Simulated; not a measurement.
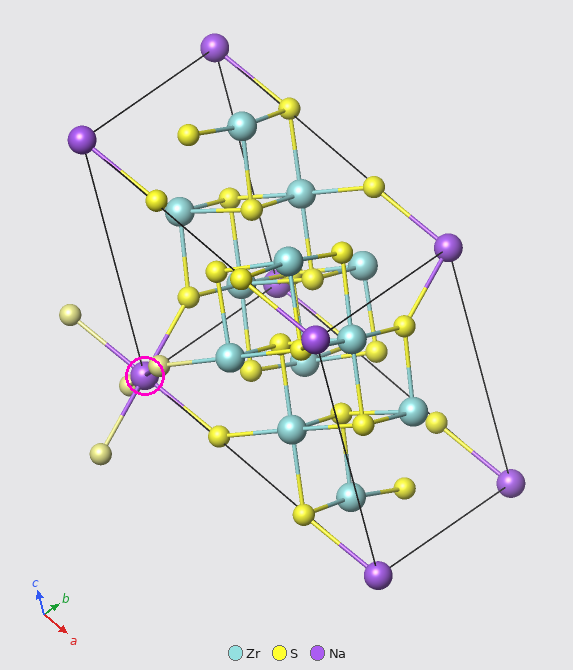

The crystal in a ball-and-stick representation, seen slightly off an axis. The frame is the simulation cell; atoms at its boundary are shown with their periodic copies. The neighbours of the ringed atom that lie outside the box are added in fainter colours.

Cell constants: a = 9.296 Å, b = 9.296 Å, c = 9.750 Å, α = 116.71°, β = 116.71°, γ = 93.27°.

Bonds shown: Na–S up to 3.52 Å, S–Zr up to 3.23 Å (cut-off distances).

The composition is NaZr8S16.

What is the topology of the bonding, in broad terms?

With all bonds counted the structure is a three-dimensional framework. Leaving out the bonds to Na, what remains is ZrS2 layers parallel to (1-10).

Look at the ringed atom: what is it and what does it bond to?

It is the only sodium atom in the cell, bonded to six S in a distorted octahedral arrangement at about 2.9 Å.

It goes back to a structure listed in the Materials Project, repeated into a supercell with a point defect put in. Later steps of the study changed the cell or its atoms. The atoms were relaxed in a fixed cell with DFT PBE, scalar-relativistic, plane waves, PAW.

Run time: a run of the PBE relaxation behind this (25 atoms in its input) took 52 s on 4 threads of Intel Xeon Platinum 8259CL (Skylake/Cascade Lake), with a peak memory of 1.8 GiB. Launch command: `dft run input.yaml --threads 4 --pin off --max-ram 8192MiB --backend cpu --events-out ev --progress --plain --runs-dir out`. The host was shared, and the program was a development build.
